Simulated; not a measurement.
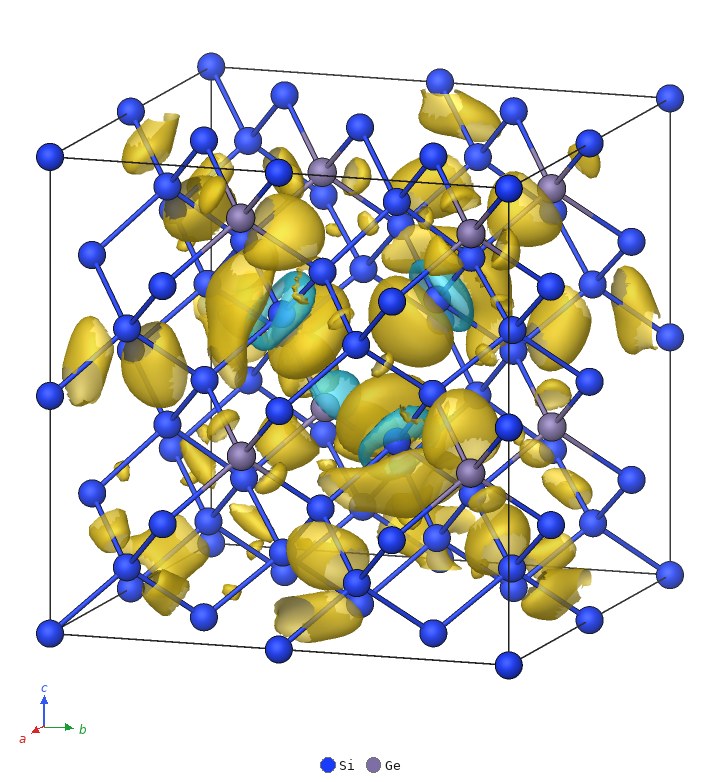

A silicon vacancy in Si7Ge (64-site supercell, charge −1 at the neutral defect's positions). Change of density from the neutral defect, for each electron added, positive where density is gained: yellow surfaces at +0.002 and cyan ones at −0.002 1/Å³, in the supercell (defect at the centre) seen slightly off an axis (the regions close to the nuclei are left out). Cores are masked to 0.8 Å (Si) and 0.8 Å (Ge).

Host space group P-43m; k mesh 1×1×1 (Γ alone, too coarse to place levels well against the band edges), Gaussian smearing of 0.05 eV; spin-polarised; the charge is compensated by a uniform background, with no correction for the cell's size. The host cell comes from a database of computed structures, not from a measurement. The defect started at one place with small seeded moments; other sites and spin states weren't tried.

All numbers below come from DFT PBE, scalar-relativistic, plane waves, PAW.

Core electrons are frozen (PAW), so the fields are smoothed inside the atomic spheres.

Question: Where does the charge come from or go?

Answer: The map is the change of the whole density, so it holds the host's screening as well as the carrier: under 10 % of it stands above the even share that like atoms far from the site hold, and about 15 % lies on the four atoms within 2.4 Å of the site, out of 63.
- Shares are sums over atomic cells sized by the Bader volumes.
- The moment goes from 0.0 to 1.0 μB.
- The moment changes by about one μB, so the electron added is of one spin; this alone doesn't say whether it belongs to the defect or to a host band.

Run times: 2.5 min (charged defect), 4 s (perfect supercell) and 2.4 min (neutral defect), on 8 threads of Arm Neoverse V1, with other jobs on the host.
